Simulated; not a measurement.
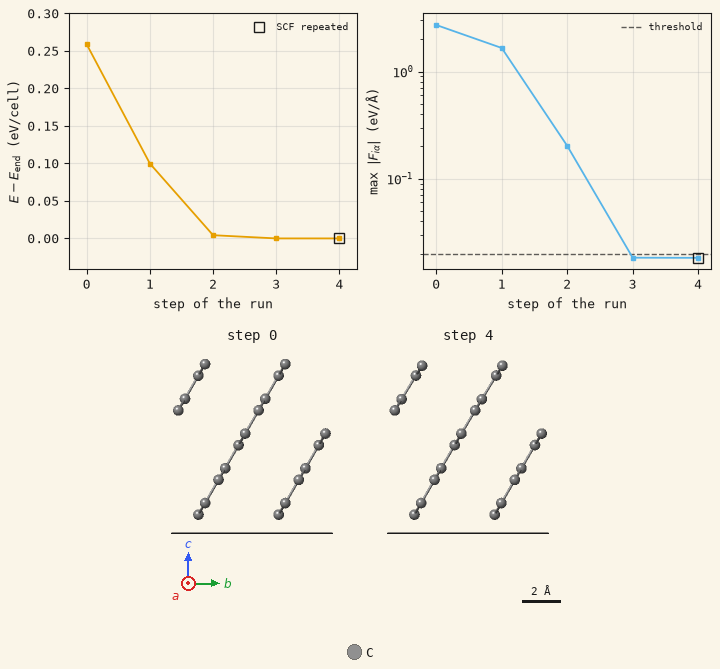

First and last geometry of a constrained relaxation of a slab of composition C (cut from the Fmmm phase), with the history of the run. A ball-and-stick model of the 1 × 2 repeat of the cell, outlined in the plane, without the vacuum, seen along the a axis.

Case: lower part held, upper part relaxed from the bulk's places. The slab is the (0 1 1) face of C. 8 atoms are held fixed.

These are results of DFT PBEsol, scalar-relativistic, plane waves, PAW, not measurements.

Input file:
```yaml
crystal:
  lattice:
    - [4.9177048336, 0.0, 0.0]
    - [0.0, 4.2614789183, 0.0]
    - [0.0, 0.0, 22.9926192905]
  atoms:
    - { symbol: C, position: [0.75, 0.3329292688, 0.3261916316] }
    - { symbol: C, position: [0.25, 0.3329292688, 0.3261916316] }
    - { symbol: C, position: [0.5, 0.4161283432, 0.352922617] }
    - { symbol: C, position: [0.0, 0.4161283432, 0.352922617] }
    - { symbol: C, position: [0.0, 0.5826151395, 0.4064130694] }
    - { symbol: C, position: [0.5, 0.5826151395, 0.4064130694] }
    - { symbol: C, position: [0.75, 0.6658142139, 0.4331440549] }
    - { symbol: C, position: [0.25, 0.6658142139, 0.4331440549] }
    - { symbol: C, position: [0.25, 0.8323010102, 0.4866345073] }
    - { symbol: C, position: [0.75, 0.8323010102, 0.4866345073] }
    - { symbol: C, position: [0.0, 0.9155000846, 0.5133654927] }
    - { symbol: C, position: [0.5, 0.9155000846, 0.5133654927] }
    - { symbol: C, position: [0.5, 0.0819868809, 0.5668559451] }
    - { symbol: C, position: [0.0, 0.0819868809, 0.5668559451] }
    - { symbol: C, position: [0.25, 0.1651859553, 0.5935869306] }
    - { symbol: C, position: [0.75, 0.1651859553, 0.5935869306] }
    - { symbol: C, position: [0.75, 0.3316727516, 0.647077383] }
    - { symbol: C, position: [0.25, 0.3316727516, 0.647077383] }
    - { symbol: C, position: [0.5, 0.414871826, 0.6738083684] }
    - { symbol: C, position: [0.0, 0.414871826, 0.6738083684] }
basis:
  ecutwfc: 420
kpoints:
  mp_grid: { grid: [6, 6, 1] }
hamiltonian:
  xc: pbesol
scf:
  occupations: { method: gaussian, width: 0.05 }
output:
  forces: true
  eigenvalues: true
  write_density: true
  write_potential: true
  elf: true
  volumetric_format: npy
relax:
  adjacent_minimum: "off"
  f_tol: 0.02
  max_steps: 90
  constraints: [{ sites: [0, 1, 2, 3, 4, 5, 6, 7] }]
efield:
  axis: 3
  dipole_correction: true
  ramp_width: 0.04
```

Launched with:
```bash
dft run input.yaml --threads 2 --pin off --max-ram 5120MiB --backend cpu --events-out ev --progress --plain --runs-dir out
```

What do the curves and the structures tell?

Answer. It converged. The largest moves, 0.10 Å, are those of C19 and C20. C19 goes at 34° to the normal (−c side). The cell doesn't change. Near-neighbour distances that change, for instance: C15–C18 1.420 → 1.469 Å, C17–C19 1.419 → 1.375 Å, C11–C14 1.420 → 1.430 Å, C13–C15 1.419 → 1.412 Å. Among the angles between lasting bonds that change: C19–C17–C20 120.0° → 126.7°, C16–C17–C19 120.0° → 116.6°. The energy falls by 0.259 eV per cell of the calculation in 3 accepted moves (4 points after the start). The largest force component left free by the constraints goes from 2.7 to 0.018 eV/Å. 1 step only repeated the SCF at the same geometry. The run took 3.7 min on 2 threads of AMD EPYC 7R43 64-Core Processor (Zen 3) (shared host), peak memory 0.91 GiB.
